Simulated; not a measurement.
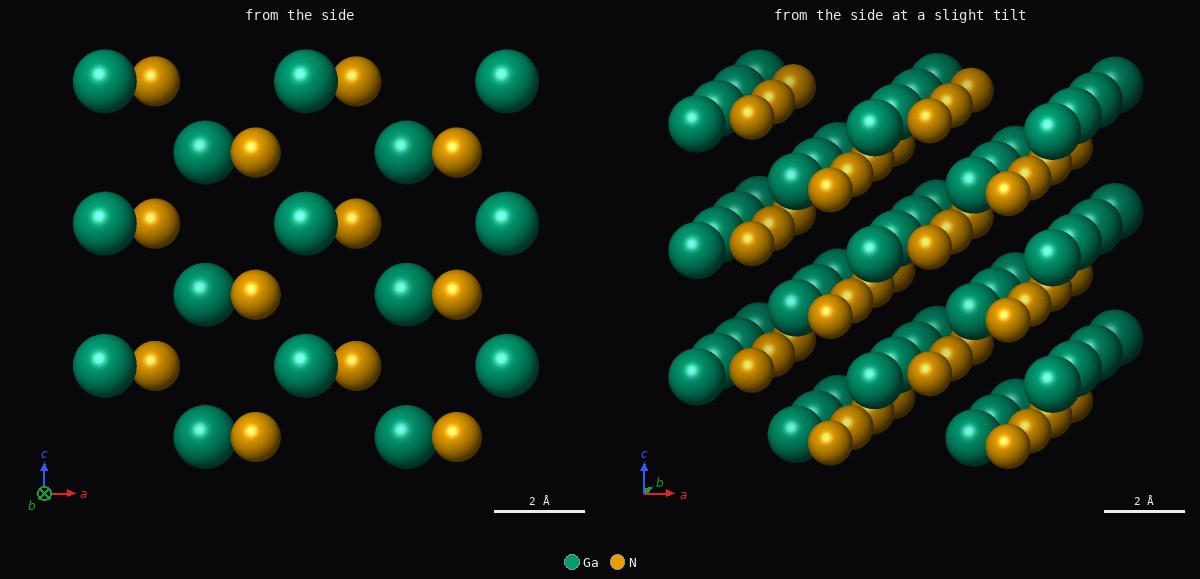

A spheres-only picture of a periodic slab, seen from the side and from the side at a slight tilt. The surface normal points up in side views; the vacuum is left out. 2×3 cells are drawn in the plane, with atoms at the edges repeated.

The cell holds 6 Ga, 6 N.

**What is exposed at the top and at the bottom?**

The top face ends in Ga and N, the bottom face in Ga and N. The two faces are alike.

**What is the thickness of the slab?**

About 8 Å from the lowest to the highest atom.

**State the number of planes and their content from above.**

Six planes: GaN / GaN / GaN / GaN / GaN / GaN.

Origin of the cell: a structure listed in the Materials Project. The crystal was then opened or pressed together across a cut. It was the input of a calculation with the program.

At this level of theory the run's own cell isn't at rest (forces up to 2.6 eV/Å), so its distances can differ from those at equilibrium, the more so the softer the solid.

Run time: the PBE single point behind this (12 atoms in its input) took 21 s on 2 threads of Intel Xeon Platinum 8124M (Skylake/Cascade Lake), with a peak memory of 0.73 GiB. The host was shared, and the program was a development build.
